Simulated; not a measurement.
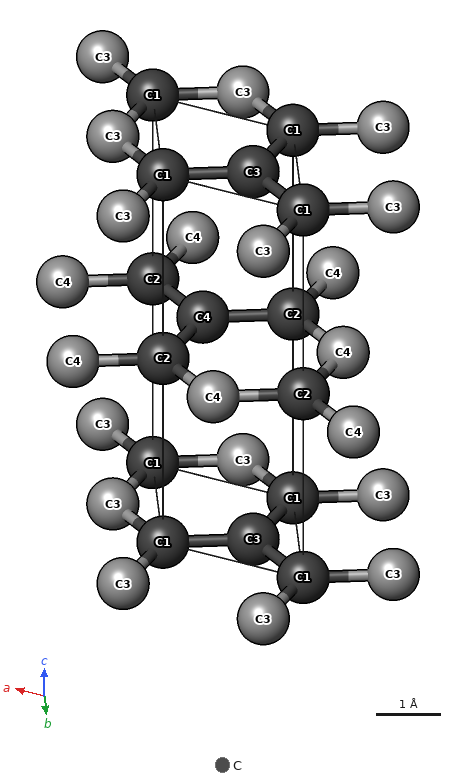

*The structure as given in the input (ball-and-stick view of the cell of the calculation, seen at an oblique angle; neighbours outside the cell are drawn fainter; atoms are numbered from 1 in the order of the input).*

Near neighbours in the crystal (not all of them lie inside the picture): C has 3 C at 1.41 Å.

**Geometry relaxation of C (part 1 of 2)**

C (4 atoms in the cell), computed with DFT, PBE, dispersion d3bj, plane waves, PAW, no spin polarisation.

The structure derives from an entry of the Crystallography Open Database. Some settings of this run were made unusual or wrong on purpose. Figures and captions count atoms from 1; the log counts them from 0 in places.

## Input file
```yaml
crystal:
  lattice:
    - [2.4484356806, 0.0, 0.0]
    - [-1.2242178403, 2.120407499, 0.0]
    - [0.0, 0.0, 6.6932070958]
  atoms:
    - { symbol: C, position: [0.0, 0.0, 0.0025] }
    - { symbol: C, position: [0.0, 0.0, 0.5025] }
    - { symbol: C, position: [0.3333333333, 0.6666666667, 0.0025] }
    - { symbol: C, position: [0.6666666667, 0.3333333333, 0.5025] }
basis:
  ecutwfc: 420
kpoints:
  mp_grid: { grid: [18, 18, 6] }
hamiltonian:
  xc: pbe
  dispersion: d3bj
scf:
  occupations: { method: fermi_dirac, width: 0.15 }
  convergence: { dr2_threshold: 1.0e-20 }
  max_iter: 100
output:
  forces: true
  eigenvalues: true
  stress: true
relax:
  adjacent_minimum: "off"
  f_tol: 0.001
  max_steps: 60
  cell: { stress_tol: 0.01, fix: [volume] }
```

Launched with:
```bash
dft run input.yaml --threads 1 --pin off --max-ram 3072MiB --backend cpu --events-out ev --progress --plain --runs-dir out
```

## The program's output
```
The last accepted step is kept in [file] (removed where the run ends without a failure and the disk answers)
Engine: dft, x86_64-unknown-linux-gnu
Pseudopotentials: kind: paw
Pseudopotential: C, paw, valence charge 4, recommended cutoff 420 eV (normal), C.paw
Functional definition: PBE
  parameter kappa = 0.804
  parameter beta = 0.06672455060314922
  exchange = pbe_x(kappa = kappa, mu = beta*pi^2/3)
  correlation = pbe_c(beta = beta)
Crystal: 4 atoms, lattice volume = 34.749 Å³
Basis set: ecut = 420 eV, 653 PW (Γ), exchange–correlation on 36×36×90 points (8 copies of the dense FFT grid, shifted against one another)
Bands: 12, of which v1, the nominal top of the filled ones, is band 8 counted from 1 (7 counted from 0)
Symmetry: 24 space group operations
Space group: P63/mmc (ITA 194), of the structure as read, at distance tolerance 3.3e-5 Å
k-points: 148 of 1944
Non-local potential: C, projectors of the file, l = 0: 2, l = 1: 2, l = 2: 1
PAW form: soft (Blöchl's): semilocal exchange-correlation on the pseudo side does not see the compensation charge
PAW one-centre angular grid: C, 110 points (default); XC on 64 Gauss nodes
Initial density: superposition of atomic densities (neutral atoms: chi_scale 0, normalization atom), corrected by the library's trained network
Initial wavefunctions: pseudopotential atomic-orbital guess
Functional: x = pbe(κ = 0.804, μ = 0.2195149727645171), c = pbe(β = 0.06672455060314922)
SCF iter   1: F=—  HF=-1004.327828 eV  |F-HF|=—  |Δ(HF+E_count)|=         —  Δρ=2.45e-3  dr2=1.66e-3  ethr=1.77e-3  ⟨swp⟩=5.3  Hψ=9603  notcnv=0
preconditioner: auto → none  [metal: Δε(μ)=0.008 eV  Ē_g=15.906 eV  σ=0.150 eV  W_gap=0.01  n_scr=4 (ndim 8)  ℏωp=25.2 eV  f_vac=0.002  D(μ)=0.07/eV (n_scr^D=0)  sad-step TF]
SCF iter   2: F=—  HF=-1004.328497 eV  |F-HF|=—  |Δ(HF+E_count)|=   6.68e-4  Δρ=1.47e-3  dr2=7.22e-4  ethr=1.04e-5  ⟨swp⟩=2.4  Hψ=3864  notcnv=0
SCF iter   3: F=—  HF=-1004.328578 eV  |F-HF|=—  |Δ(HF+E_count)|=   8.10e-5  Δρ=2.54e-4  dr2=7.86e-6  ethr=4.51e-6  ⟨swp⟩=2.0  Hψ=2874  notcnv=0
SCF iter   4: F=—  HF=-1004.328589 eV  |F-HF|=—  |Δ(HF+E_count)|=   1.14e-5  Δρ=4.40e-5  dr2=4.71e-7  ethr=4.91e-8  ⟨swp⟩=2.1  Hψ=2786  notcnv=0
SCF iter   5: F=—  HF=-1004.328590 eV  |F-HF|=—  |Δ(HF+E_count)|=   9.78e-7  Δρ=1.18e-5  dr2=3.03e-8  ethr=2.95e-9  ⟨swp⟩=2.2  Hψ=2936  notcnv=0
SCF iter   6: F=—  HF=-1004.328590 eV  |F-HF|=—  |Δ(HF+E_count)|=   5.72e-9  Δρ=1.67e-6  dr2=3.09e-10  ethr=1.89e-10  ⟨swp⟩=2.5  Hψ=3010  notcnv=0
SCF iter   7: F=—  HF=-1004.328590 eV  |F-HF|=—  |Δ(HF+E_count)|=  5.02e-10  Δρ=2.15e-7  dr2=9.78e-12  ethr=1.93e-12  ⟨swp⟩=2.0  Hψ=2971  notcnv=0
SCF iter   8: F=—  HF=-1004.328590 eV  |F-HF|=—  |Δ(HF+E_count)|=  2.27e-13  Δρ=3.40e-8  dr2=2.35e-13  ethr=6.11e-14 (applied; sched 1.00e-12)  ⟨swp⟩=2.9  Hψ=3033  notcnv=0
SCF iter   9: F=—  HF=-1004.328590 eV  |F-HF|=—  |Δ(HF+E_count)|=  1.14e-13  Δρ=2.46e-9  dr2=1.05e-15  ethr=1.47e-15 (applied; sched 1.00e-12)  ⟨swp⟩=2.4  Hψ=2936  notcnv=0
SCF iter  10: F=—  HF=-1004.328590 eV  |F-HF|=—  |Δ(HF+E_count)|=  1.14e-13  Δρ=5.43e-10  dr2=5.60e-17  ethr=6.58e-18 (applied; sched 1.00e-12)  ⟨swp⟩=2.1  Hψ=3003  notcnv=0
SCF iter  11: F=—  HF=-1004.328590 eV  |F-HF|=—  |Δ(HF+E_count)|=  1.14e-13  Δρ=4.91e-11  dr2=5.78e-19  ethr=9.19e-19 (applied; sched 1.00e-12)  ⟨swp⟩=2.6  Hψ=2885  notcnv=0
SCF iter  12: F=-1004.328590 eV  HF=-1004.328590 eV  |F-HF|=2.27e-13  |Δ(HF+E_count)|=    0.00e0  Δρ=4.21e-12  dr2=3.89e-21  ethr=1.00e-12  ⟨swp⟩=1.0  Hψ=4144  notcnv=0
SCF 1 converged in 12 iterations: F = -1004.328590 eV  dr2 = 3.89e-21
  greatest PAW one-centre occupation: 0.677 electrons in one spin orbital (limit 2), on the C atom at site 1 (counted from 0), in its partial waves of l = 0
relax step   1: F+E_penalty+E_count = -1004.32858995 eV  Δ(F+E_penalty+E_count) = +0.000e0 eV  max|allowed force component| = 4.256e-16 eV/Å  Δτ_max = 0.0000 Å  P = +6.181 GPa  Ω = 34.749 Å³  fix = [volume]  reactions: volume +6.181 GPa  (12 SCF iters, accepted)
Initial density: handed on by an earlier stage of this run
Initial wavefunctions: those handed on with the density
iter 1 solved again at ethr=8.38e-6 eV; its pass at ethr=3.10e-3 eV (dr2=1.34e-3 eV) is discarded
SCF iter   1: F=—  HF=-1004.340206 eV  |F-HF|=—  |Δ(HF+E_count)|=         —  Δρ=2.35e-3  dr2=1.23e-3  ethr=8.38e-6  ⟨swp⟩=1.8  Hψ=14051  notcnv=0
preconditioner: auto → none  [metal: Δε(μ)=0.010 eV  Ē_g=15.780 eV  σ=0.150 eV  W_gap=0.02  n_scr=4 (ndim 8)  ℏωp=25.2 eV  f_vac=0.000  D(μ)=0.07/eV (n_scr^D=0)]
SCF iter   2: F=—  HF=-1004.339876 eV  |F-HF|=—  |Δ(HF+E_count)|=   3.30e-4  Δρ=9.46e-4  dr2=1.49e-4  ethr=7.71e-6  ⟨swp⟩=2.8  Hψ=2932  notcnv=0
SCF iter   3: F=—  HF=-1004.339869 eV  |F-HF|=—  |Δ(HF+E_count)|=   6.98e-6  Δρ=1.33e-4  dr2=1.97e-6  ethr=9.30e-7  ⟨swp⟩=2.6  Hψ=3030  notcnv=0
SCF iter   4: F=—  HF=-1004.339875 eV  |F-HF|=—  |Δ(HF+E_count)|=   6.10e-6  Δρ=3.78e-6  dr2=2.23e-9  ethr=1.23e-8  ⟨swp⟩=2.6  Hψ=2985  notcnv=0
SCF iter   5: F=—  HF=-1004.339875 eV  |F-HF|=—  |Δ(HF+E_count)|=   1.99e-9  Δρ=6.71e-7  dr2=8.02e-11  ethr=1.40e-11  ⟨swp⟩=2.1  Hψ=3005  notcnv=0
SCF iter   6: F=—  HF=-1004.339875 eV  |F-HF|=—  |Δ(HF+E_count)|=  8.57e-11  Δρ=1.56e-7  dr2=5.29e-12  ethr=5.01e-13 (applied; sched 1.00e-12)  ⟨swp⟩=2.0  Hψ=2948  notcnv=0
SCF iter   7: F=—  HF=-1004.339875 eV  |F-HF|=—  |Δ(HF+E_count)|=  2.05e-12  Δρ=1.35e-8  dr2=2.20e-14  ethr=3.30e-14 (applied; sched 1.00e-12)  ⟨swp⟩=2.0  Hψ=2938  notcnv=0
SCF iter   8: F=—  HF=-1004.339875 eV  |F-HF|=—  |Δ(HF+E_count)|=  2.27e-13  Δρ=1.09e-9  dr2=2.53e-16  ethr=1.38e-16 (applied; sched 1.00e-12)  ⟨swp⟩=2.1  Hψ=3002  notcnv=0
SCF iter   9: F=—  HF=-1004.339875 eV  |F-HF|=—  |Δ(HF+E_count)|=  2.27e-13  Δρ=9.00e-11  dr2=1.92e-18  ethr=1.58e-18 (applied; sched 1.00e-12)  ⟨swp⟩=2.2  Hψ=3014  notcnv=0
SCF iter  10: F=—  HF=-1004.339875 eV  |F-HF|=—  |Δ(HF+E_count)|=    0.00e0  Δρ=6.21e-12  dr2=1.55e-20  ethr=9.19e-19 (applied; sched 1.00e-12)  ⟨swp⟩=1.0  Hψ=1776  notcnv=0
SCF iter  11: F=-1004.339875 eV  HF=-1004.339875 eV  |F-HF|=2.27e-13  |Δ(HF+E_count)|=  4.55e-13  Δρ=1.42e-12  dr2=6.87e-22  ethr=1.00e-12  ⟨swp⟩=1.0  Hψ=2368  notcnv=0
SCF 2 converged in 11 iterations: F = -1004.339875 eV  dr2 = 6.87e-22
  greatest PAW one-centre occupation: 0.674 electrons in one spin orbital (limit 2), on the C atom at site 1 (counted from 0), in its partial waves of l = 0
relax step   2: F+E_penalty+E_count = -1004.33987501 eV  Δ(F+E_penalty+E_count) = -1.129e-2 eV  max|allowed force component| = 3.608e-16 eV/Å  Δτ_max = 0.0000 Å  P = +2.138 GPa  Ω = 34.749 Å³  energy of the carried Pulay correction = +2.301e-4 eV  fix = [volume]  reactions: volume +2.138 GPa  (11 SCF iters, accepted)
iter 1 solved again at ethr=6.51e-7 eV; its pass at ethr=3.10e-3 eV (dr2=1.04e-4 eV) is discarded
SCF iter   1: F=—  HF=-1004.340748 eV  |F-HF|=—  |Δ(HF+E_count)|=         —  Δρ=7.98e-4  dr2=1.43e-4  ethr=6.51e-7  ⟨swp⟩=2.2  Hψ=13630  notcnv=0
preconditioner: auto → none  [metal: Δε(μ)=0.010 eV  Ē_g=15.755 eV  σ=0.150 eV  W_gap=0.02  n_scr=4 (ndim 8)  ℏωp=25.2 eV  f_vac=0.000  D(μ)=0.07/eV (n_scr^D=0)]
SCF iter   2: F=—  HF=-1004.340709 eV  |F-HF|=—  |Δ(HF+E_count)|=   3.95e-5  Δρ=3.19e-4  dr2=1.70e-5  ethr=6.51e-7  ⟨swp⟩=2.6  Hψ=2968  notcnv=0
SCF iter   3: F=—  HF=-1004.340713 eV  |F-HF|=—  |Δ(HF+E_count)|=   4.10e-6  Δρ=4.63e-5  dr2=2.28e-7  ethr=1.06e-7  ⟨swp⟩=2.6  Hψ=3026  notcnv=0
SCF iter   4: F=—  HF=-1004.340713 eV  |F-HF|=—  |Δ(HF+E_count)|=   2.77e-7  Δρ=1.26e-6  dr2=3.21e-10  ethr=1.43e-9  ⟨swp⟩=2.6  Hψ=2975  notcnv=0
SCF iter   5: F=—  HF=-1004.340713 eV  |F-HF|=—  |Δ(HF+E_count)|=  3.22e-10  Δρ=2.14e-7  dr2=5.89e-12  ethr=2.01e-12  ⟨swp⟩=2.1  Hψ=2988  notcnv=0
SCF iter   6: F=—  HF=-1004.340713 eV  |F-HF|=—  |Δ(HF+E_count)|=  1.05e-11  Δρ=4.09e-8  dr2=4.31e-13  ethr=3.68e-14 (applied; sched 1.00e-12)  ⟨swp⟩=2.0  Hψ=2942  notcnv=0
SCF iter   7: F=—  HF=-1004.340713 eV  |F-HF|=—  |Δ(HF+E_count)|=  3.41e-13  Δρ=6.18e-9  dr2=6.57e-15  ethr=2.69e-15 (applied; sched 1.00e-12)  ⟨swp⟩=2.1  Hψ=2894  notcnv=0
SCF iter   8: F=—  HF=-1004.340713 eV  |F-HF|=—  |Δ(HF+E_count)|=  1.14e-13  Δρ=5.86e-10  dr2=5.17e-17  ethr=4.10e-17 (applied; sched 1.00e-12)  ⟨swp⟩=2.0  Hψ=2985  notcnv=0
SCF iter   9: F=—  HF=-1004.340713 eV  |F-HF|=—  |Δ(HF+E_count)|=  2.27e-13  Δρ=3.03e-11  dr2=2.09e-19  ethr=9.19e-19 (applied; sched 1.00e-12)  ⟨swp⟩=2.2  Hψ=2861  notcnv=0
SCF iter  10: F=-1004.340713 eV  HF=-1004.340713 eV  |F-HF|=1.14e-13  |Δ(HF+E_count)|=  3.41e-13  Δρ=5.27e-12  dr2=7.45e-21  ethr=1.00e-12  ⟨swp⟩=1.0  Hψ=2368  notcnv=0
SCF 3 converged in 10 iterations: F = -1004.340713 eV  dr2 = 7.45e-21
  greatest PAW one-centre occupation: 0.673 electrons in one spin orbital (limit 2), on the C atom at site 1 (counted from 0), in its partial waves of l = 0
relax step   3: F+E_penalty+E_count = -1004.34071294 eV  Δ(F+E_penalty+E_count) = -8.379e-4 eV  max|allowed force component| = 9.714e-16 eV/Å  Δτ_max = 0.0000 Å  P = +0.788 GPa  Ω = 34.749 Å³  energy of the carried Pulay correction = +3.080e-4 eV  fix = [volume]  reactions: volume +0.788 GPa  (10 SCF iters, accepted)
Initial wavefunctions: pseudopotential atomic-orbital guess (no wavefunctions were taken with the density)
iter 1 solved again at ethr=1.42e-7 eV; its pass at ethr=3.10e-3 eV (dr2=2.28e-5 eV) is discarded
SCF iter   1: F=—  HF=-1004.340587 eV  |F-HF|=—  |Δ(HF+E_count)|=         —  Δρ=7.37e-5  dr2=2.18e-7  ethr=1.42e-7  ⟨swp⟩=3.6  Hψ=14905  notcnv=0
preconditioner: auto → none  [metal: Δε(μ)=0.010 eV  Ē_g=15.759 eV  σ=0.150 eV  W_gap=0.02  n_scr=4 (ndim 8)  ℏωp=25.2 eV  f_vac=0.000  D(μ)=0.07/eV (n_scr^D=0)]
SCF iter   2: F=—  HF=-1004.340592 eV  |F-HF|=—  |Δ(HF+E_count)|=   5.49e-6  Δρ=3.78e-5  dr2=5.54e-8  ethr=1.36e-9  ⟨swp⟩=2.7  Hψ=3007  notcnv=0
SCF iter   3: F=—  HF=-1004.340593 eV  |F-HF|=—  |Δ(HF+E_count)|=   4.73e-7  Δρ=8.99e-7  dr2=1.07e-10  ethr=3.47e-10  ⟨swp⟩=2.1  Hψ=2945  notcnv=0
SCF iter   4: F=—  HF=-1004.340593 eV  |F-HF|=—  |Δ(HF+E_count)|=  3.02e-10  Δρ=2.22e-7  dr2=8.99e-12  ethr=6.71e-13 (applied; sched 1.00e-12)  ⟨swp⟩=2.1  Hψ=2974  notcnv=0
SCF iter   5: F=—  HF=-1004.340593 eV  |F-HF|=—  |Δ(HF+E_count)|=  1.89e-11  Δρ=2.30e-8  dr2=1.36e-13  ethr=5.62e-14 (applied; sched 1.00e-12)  ⟨swp⟩=2.1  Hψ=2880  notcnv=0
SCF iter   6: F=—  HF=-1004.340593 eV  |F-HF|=—  |Δ(HF+E_count)|=  2.27e-13  Δρ=3.60e-9  dr2=2.10e-15  ethr=8.52e-16 (applied; sched 1.00e-12)  ⟨swp⟩=2.5  Hψ=2919  notcnv=0
SCF iter   7: F=—  HF=-1004.340593 eV  |F-HF|=—  |Δ(HF+E_count)|=  3.41e-13  Δρ=5.36e-10  dr2=3.72e-17  ethr=1.31e-17 (applied; sched 1.00e-12)  ⟨swp⟩=2.3  Hψ=2976  notcnv=0
SCF iter   8: F=—  HF=-1004.340593 eV  |F-HF|=—  |Δ(HF+E_count)|=  1.14e-13  Δρ=3.62e-11  dr2=2.37e-19  ethr=9.19e-19 (applied; sched 1.00e-12)  ⟨swp⟩=2.6  Hψ=2913  notcnv=0
iter 9 did not close the SCF: its close was put off for the readings that it lacked (scf_convergence_deferred on its scf_iter line)
SCF iter   9: F=-1004.340593 eV  HF=-1004.340593 eV  |F-HF|=1.14e-13  |Δ(HF+E_count)|=  1.14e-13  Δρ=4.00e-12  dr2=3.13e-21  ethr=9.19e-19 (applied; sched 1.00e-12)  ⟨swp⟩=1.0  Hψ=1776  notcnv=0
iter 10 did not close the SCF: its close was put off for the readings that it lacked (scf_convergence_deferred on its scf_iter line)
SCF iter  10: F=-1004.340593 eV  HF=-1004.340593 eV  |F-HF|=3.41e-13  |Δ(HF+E_count)|=  2.27e-13  Δρ=2.98e-12  dr2=2.01e-21  ethr=9.19e-19 (applied; sched 1.00e-12)  ⟨swp⟩=1.0  Hψ=1776  notcnv=0
iter 11 did not close the SCF: its close was put off for the readings that it lacked (scf_convergence_deferred on its scf_iter line)
SCF iter  11: F=-1004.340593 eV  HF=-1004.340593 eV  |F-HF|=2.27e-13  |Δ(HF+E_count)|=  3.41e-13  Δρ=4.34e-13  dr2=3.15e-23  ethr=9.19e-19 (applied; sched 1.00e-12)  ⟨swp⟩=1.0  Hψ=1776  notcnv=0
iter 12 did not close the SCF: its close was put off for the readings that it lacked (scf_convergence_deferred on its scf_iter line)
SCF iter  12: F=-1004.340593 eV  HF=-1004.340593 eV  |F-HF|=1.14e-13  |Δ(HF+E_count)|=  5.68e-13  Δρ=1.19e-12  dr2=3.17e-22  ethr=9.19e-19 (applied; sched 1.00e-12)  ⟨swp⟩=1.0  Hψ=1776  notcnv=0  recentre
SCF iter  13: F=-1004.340593 eV  HF=-1004.340593 eV  |F-HF|=2.27e-13  |Δ(HF+E_count)|=  4.55e-13  Δρ=2.19e-13  dr2=1.03e-23  ethr=1.00e-12  ⟨swp⟩=1.0  Hψ=4144  notcnv=0
SCF 4 converged in 13 iterations: F = -1004.340593 eV  dr2 = 1.03e-23
relax step   4: F+E_penalty+E_count = -1004.34059291 eV  Δ(F+E_penalty+E_count) = +1.200e-4 eV  max|allowed force component| = 9.252e-16 eV/Å  Δτ_max = 0.0000 Å  P = +0.782 GPa  Ω = 34.749 Å³  fix = [volume]  reactions: volume +0.782 GPa  stress off target by 9.91e-2 GPa on what of the cell is left free  SCF on the basis re-selected at this cell (its energy is not comparable with the rows above)  (13 SCF iters)
basis re-selected at this cell: Δ(F+E_penalty+E_count) = +1.200e-4 eV, ΔP = -0.006 GPa vs the last step (what re-selecting the basis moved, of the pressure what is left beyond the Pulay correction that the steps carried, after the strain that the cell walked since its last selection, with what the two solves' SCF thresholds leave and, on support functions, any second-order correction that the steps lacked; it is no measure of the basis error at this ecutwfc). This SCF's stress stands 9.91e-2 GPa from its target on what of the cell is left free (relax.cell.stress_tol is 1.00e-2 GPa) and its largest allowed force component is 9.25e-16 eV/Å (relax.f_tol is 1.00e-3 eV/Å): not within both, so this SCF does not close the relaxation
iter 1 solved again at ethr=2.81e-9 eV; its pass at ethr=3.10e-3 eV (dr2=4.50e-7 eV) is discarded
```

Of two timed runs behind this, the shorter took 18 s of wall time and the longer 26 s, on one thread of AMD EPYC 9R45 (Zen 5) or Intel Xeon Platinum 8488C (Sapphire Rapids). For example: PBE+D3(BJ) phonon run, 26 s. The hosts were shared with other jobs. The program was a development build.
